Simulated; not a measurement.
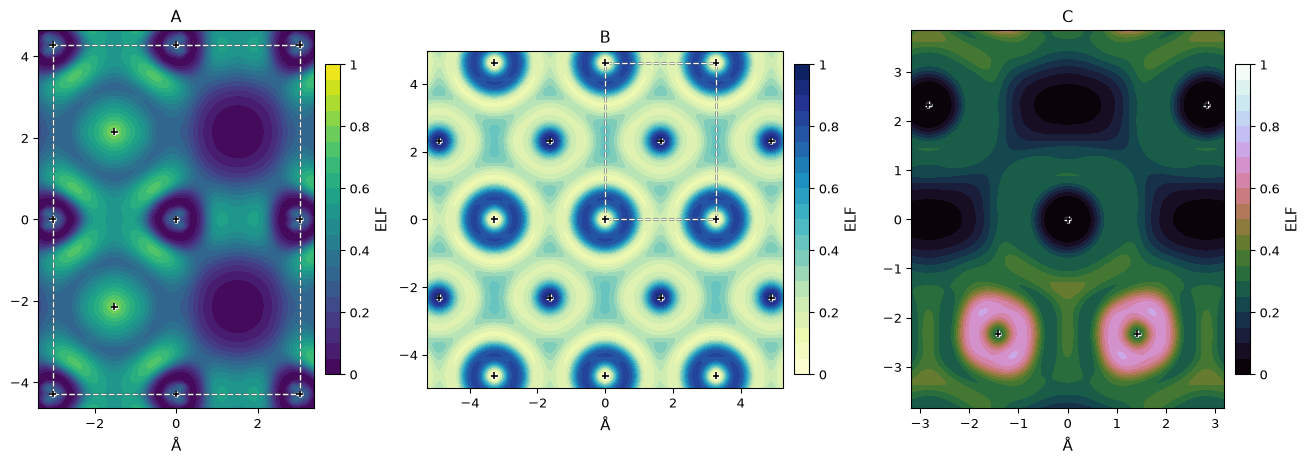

The ELF of 3 systems, each on a plane through atoms (crosses mark nuclei in the plane).

The calculation used an electronic-structure code, DFT PBE, scalar-relativistic, plane waves, PAW.

System 1: ZrCu, the (101) plane of the conventional cell. Space group Pm-3m; a cell that goes back to a database of computed crystals (as listed there, or changed since), not necessarily the ambient phase; computed without spin polarisation.

```yaml
crystal:
  lattice:
    - [3.27090, 0.00000, 0.00000]
    - [0.00000, 3.27090, 0.00000]
    - [0.00000, 0.00000, 3.27090]
  atoms:
    - { symbol: Zr, position: [0.50000, 0.50000, 0.50000] }
    - { symbol: Cu, position: [0.00000, 0.00000, 0.00000] }
```

System 2: SnIr, the (110) plane of the conventional cell. Space group P6₃/mmc; computed without spin polarisation.

System 3: Al₂Au, the (101) plane of the conventional cell. Space group Fm-3m; computed without spin polarisation.

```
Al Au
1.0
     6.06078    0.00000    0.00000
     0.00000    6.06078    0.00000
     0.00000    0.00000    6.06078
Al Au
8 4
Direct
  0.25000 0.25000 0.25000
  0.75000 0.75000 0.25000
  0.75000 0.25000 0.75000
  0.25000 0.75000 0.75000
  0.75000 0.25000 0.25000
  0.25000 0.75000 0.25000
  0.25000 0.25000 0.75000
  0.75000 0.75000 0.75000
  0.00000 0.00000 0.00000
  0.50000 0.50000 0.00000
  0.50000 0.00000 0.50000
  0.00000 0.50000 0.50000
```

> Match each panel to its system.

Panel A is system 3, Al₂Au: the plane holds Al and Au. Al–Au (2.62 Å): the ELF is about 0.50 at the midpoint. Panel B is system 1, ZrCu: the plane holds Zr and Cu. Zr–Cu (2.83 Å): the ELF is about 0.20 at the midpoint; no localised pair shows between them. Panel C is system 2, SnIr: the plane holds Sn and Ir. Sn–Ir (2.72 Å): the ELF is about 0.40 at the midpoint.

Wall-clock times: PBE cell relaxation (2 runs, 3 to 4 atoms), 7.4 to 49 s each; PBE single point (2 atoms), 46 s. They ran on one thread of Intel Xeon Platinum 8488C (Sapphire Rapids) or Intel Xeon at 2.5 GHz (Skylake/Cascade Lake), where recorded. Launch command: `dft run input.yaml --threads 1 --pin off --max-ram 2560MiB --backend cpu --events-out ev --progress --plain --runs-dir out`. This isn't a like-for-like benchmark. Some hosts were shared, so the times are rough. The program was a development build.
